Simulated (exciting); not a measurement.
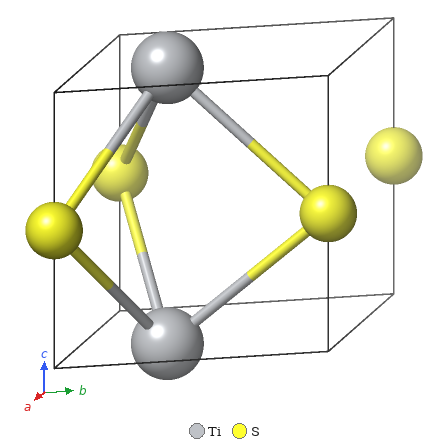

System: TiS, space group P-6m2 (No. 187). The picture shows the conventional cell.

The given structure:
```
CELL_PARAMETERS angstrom
3.26717 0.00000 0.00000
-1.63359 2.82945 0.00000
0.00000 0.00000 3.21706
ATOMIC_POSITIONS crystal
Ti 0.66667 0.33333 0.00000
S 0.00000 0.00000 0.50000
```

Method: all-electron LAPW DFT, no spin polarisation; energies at scaled volumes of the given cell, shape and fractions fixed, counted from the fit's minimum, third-order Birch-Murnaghan fit (exciting sodium). Level: LDA.

- k mesh: 5×5×4
- occupations: Gaussian
- smearing width: 0.0272 eV
- potentials: all electron LAPW+lo, shipped species files
- program settings: rgkmax 8.5

Describe the result: the energy against volume. The volume takes the values 13.98, 14.28, 14.57, 14.87, 15.17, 15.46, 15.76 Å³/atom.

A third-order Birch–Murnaghan fit gives V0 = 14.01 Å³/atom, B0 = 173 GPa and B′ = 4.8. The energy rises from 0.05 meV/atom at volume 13.98 Å³/atom to 94.44 meV/atom at 15.76 Å³/atom.

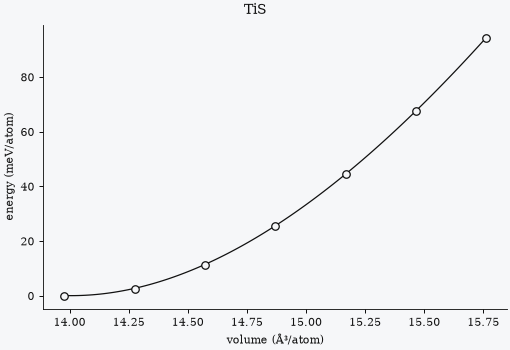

Limits of the calculation: coarse k mesh; the fit and the printed pressures don't fully agree, or the minimum lies near the end of the range; shape and atomic fractions are frozen while scaling, which makes layered, chain and framework solids too stiff.

Timing: 7 of the runs behind this (LDA equation of state; inputs of 2 atoms) needed 40 to 46 s of wall time each (median 42 s), on one thread of Intel Xeon Platinum 8375C (Ice Lake). Launch command: `OMP_NUM_THREADS=1 exciting_smp`. The hosts were shared with other jobs.
